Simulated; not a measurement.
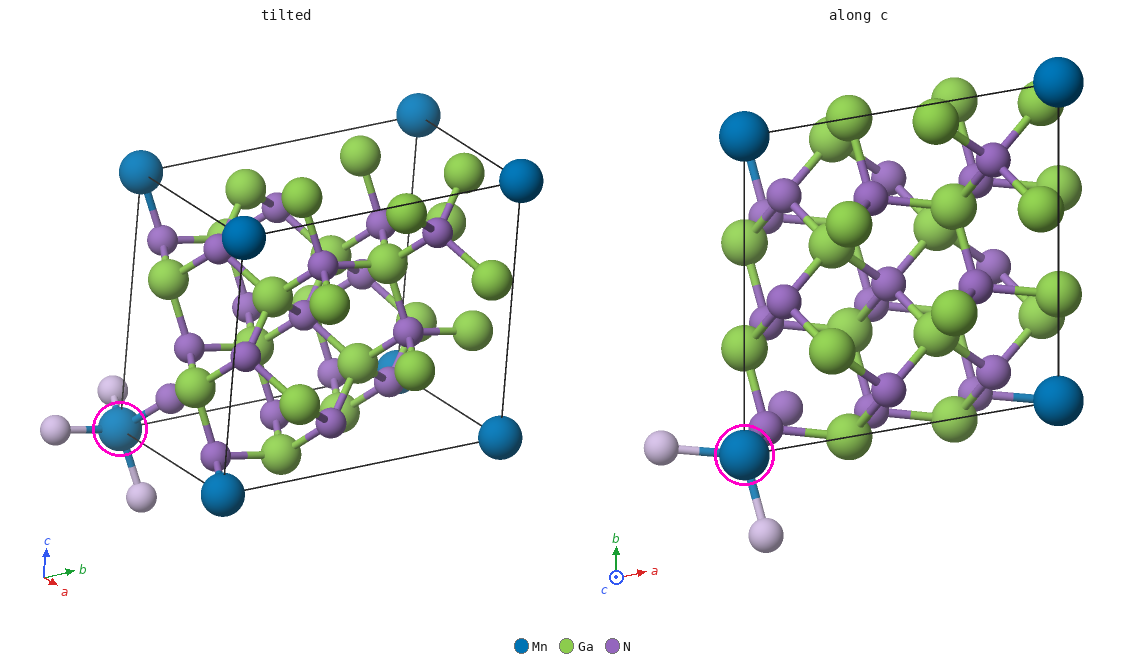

Ball-and-stick drawing of the structure, looking slightly off an axis and along the c axis. The frame is the simulation cell; atoms at its boundary are shown with their periodic copies. The neighbours of the ringed atom that lie outside the box are added in fainter colours.

The composition is MnGa₁₇N₁₈.

**How many neighbours does Ga have, and of what kind?**

Each Ga has four N in a tetrahedral arrangement.

**Identify the circled atom and its coordination.**

It is the only manganese atom in the cell, bonded to four N in a tetrahedral arrangement.

**Does the bonding give isolated units, chains, sheets or a framework?**

The bonds build a three-dimensional framework.

Source of the structure: a structure listed in the Materials Project, repeated into a supercell with a point defect put in. The atoms were relaxed in a fixed cell with the program, DFT LDA, scalar-relativistic, plane waves, PAW.

The LDA relaxation behind this (36 atoms in its input) took 6.6 min of wall time on 4 threads of AMD EPYC (Zen 3), with a peak memory of 1.9 GiB. The host was shared with other jobs. The program was a development build.
